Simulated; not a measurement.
TiPt₃: several calculations on one system

**1. Relaxation**

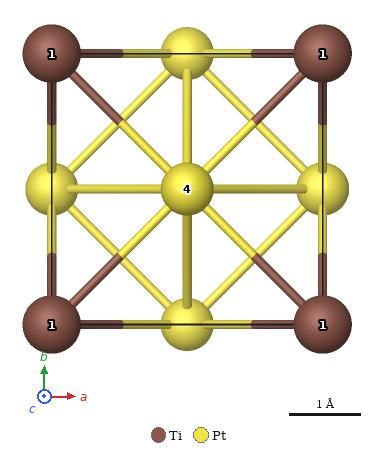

Starting structure of a crystal of TiPt3 (set up in Pm-3m). Style: ball-and-stick. Shown: the cell of the calculation, along the c axis.

Case: relaxed at 3 GPa.

The calculation used an electronic-structure code, DFT PBEsol, scalar-relativistic, plane waves, PAW.

Input file:
```yaml
crystal:
  lattice:
    - [3.8626994918, 0.0, 0.0]
    - [0.0, 3.8626994918, 0.0]
    - [0.0, 0.0, 3.8626994918]
  atoms:
    - { symbol: Ti, position: [0.0, 0.0, 0.0] }
    - { symbol: Pt, position: [0.0, 0.5, 0.5] }
    - { symbol: Pt, position: [0.5, 0.0, 0.5] }
    - { symbol: Pt, position: [0.5, 0.5, 0.0] }
basis:
  ecutwfc: 420
kpoints:
  mp_grid: { grid: [12, 12, 12] }
hamiltonian:
  xc: pbesol
scf:
  occupations: { method: gaussian, width: 0.1 }
output:
  forces: true
  stress: true
  eigenvalues: true
relax:
  adjacent_minimum: "off"
  f_tol: 0.008
  max_steps: 50
  cell: { stress_tol: 0.08, p_target: 3.0 }
```

Command:
```bash
dft run input.yaml --threads 1 --pin off --max-ram 2560MiB --backend cpu --events-out ev --progress --plain --runs-dir out
```

Where does the relaxation end?

No atom moves by more than 0.005 Å relative to the cell. Cell: a = b = c 3.863 → 3.885 Å (+0.6 %). Volume +1.8 %. Some distances before and after: Ti1–Pt2 2.731 → 2.747 Å, Pt2–Pt3 2.731 → 2.747 Å. The space group stays Pm-3m (No. 221). The energy falls by 34.7 meV per cell of the calculation in 2 accepted moves (4 points after the start). With the target pressure of 3 GPa, the enthalpy E + pV changes by −15.8 meV per cell of the calculation. All forces vanish by symmetry, so only the cell relaxes. The pressure goes from 8.09 to 2.99 GPa. The line search rejected the trial step at point 1 of the run, counted from 0. The SCF was repeated once at an unchanged geometry on a basis and grid sized afresh for the cell, which shifted the energy by 0.4 meV per cell of the calculation at most. The run took 59 s on 1 thread of Arm Neoverse V1, with other jobs on the host, peak memory 0.41 GiB.

**2. Relaxation**

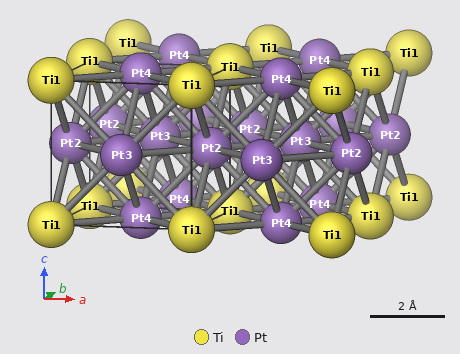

A crystal of TiPt₃ (set up in Pm-3m), before the relaxation. The picture is a ball-and-stick view of the cell of the calculation, repeated 2 × 2 × 1 with one cell outlined, seen slightly off an axis.

Case: relaxed at -3 GPa.

Computed with an electronic-structure code, DFT PBEsol, scalar-relativistic, plane waves, PAW.

The input:
```yaml
crystal:
  lattice:
    - [3.9362725112, 0.0, 0.0]
    - [0.0, 3.9362725112, 0.0]
    - [0.0, 0.0, 3.9362725112]
  atoms:
    - { symbol: Ti, position: [0.0, 0.0, 0.0] }
    - { symbol: Pt, position: [0.0, 0.5, 0.5] }
    - { symbol: Pt, position: [0.5, 0.0, 0.5] }
    - { symbol: Pt, position: [0.5, 0.5, 0.0] }
basis:
  ecutwfc: 420
kpoints:
  mp_grid: { grid: [12, 12, 12] }
hamiltonian:
  xc: pbesol
scf:
  occupations: { method: gaussian, width: 0.1 }
output:
  forces: true
  stress: true
  eigenvalues: true
relax:
  adjacent_minimum: "off"
  f_tol: 0.008
  max_steps: 50
  cell: { stress_tol: 0.08, p_target: -3.0 }
```

Run as
```bash
dft run input.yaml --threads 1 --pin off --max-ram 2560MiB --backend cpu --events-out ev --progress --plain --runs-dir out
```

Where does the relaxation end?

Over 2 accepted moves (4 points after the start) the energy falls by 7.9 meV per atom. With the target pressure of -3 GPa, the enthalpy E + pV changes by −3.2 meV per atom. All forces vanish by symmetry, so only the cell relaxes. The pressure goes from −7.01 to −2.99 GPa. The line search rejected the trial step at point 1 of the run, counted from 0. At 1 point the geometry stayed and the basis and grid were re-selected for the new cell (energy shift of 0.1 meV per atom at most each time). The atoms keep their places relative to the cell (all moves are under 0.005 Å). The volume changes by −1.7 %, with a = b = c 3.936 → 3.914 Å (−0.6 %). Some distances before and after: Ti1–Pt2 2.783 → 2.768 Å, Pt2–Pt3 2.783 → 2.768 Å. The space group stays Pm-3m (No. 221). The run took 64 s on 1 thread of Arm Neoverse V1, on a shared host, peak memory 0.42 GiB.

**3. Series**

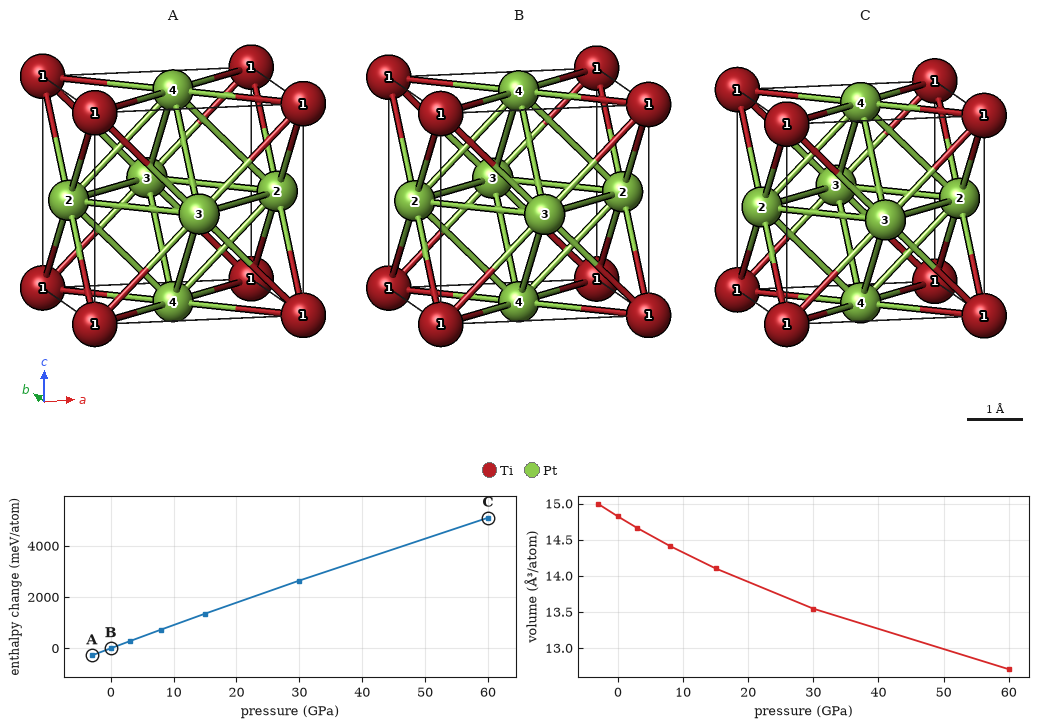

Members of a series of calculations on a crystal of TiPt3 (set up in Pm-3m), marked on the first curve. A ball-and-stick model of the cell of the calculation, seen slightly off an axis.

These are results of DFT PBEsol, scalar-relativistic, plane waves, PAW, not measurements. (plane-wave cutoff 420 eV; k-point mesh 12 × 12 × 12; occupations gaussian; smearing width 0.1 eV; no spin polarisation)

Q: Describe the series.

A: The structure is relaxed at several pressures. A (pressure −3.0 GPa): enthalpy change −279 meV/atom, volume 14.99 Å³ per atom. B (pressure 0.0 GPa): enthalpy change 0.0 meV/atom, volume 14.82 Å³ per atom. C (pressure 60.0 GPa): enthalpy change 5099 meV/atom, volume 12.71 Å³ per atom. The rest compares A with C. The volume changes by −15.3 %, with a = b = c 3.914 → 3.704 Å (−5.4 %). Near-neighbour distances before and after: Pt–Ti 2.768 → 2.619 Å, Pt–Pt 2.768 → 2.619 Å.
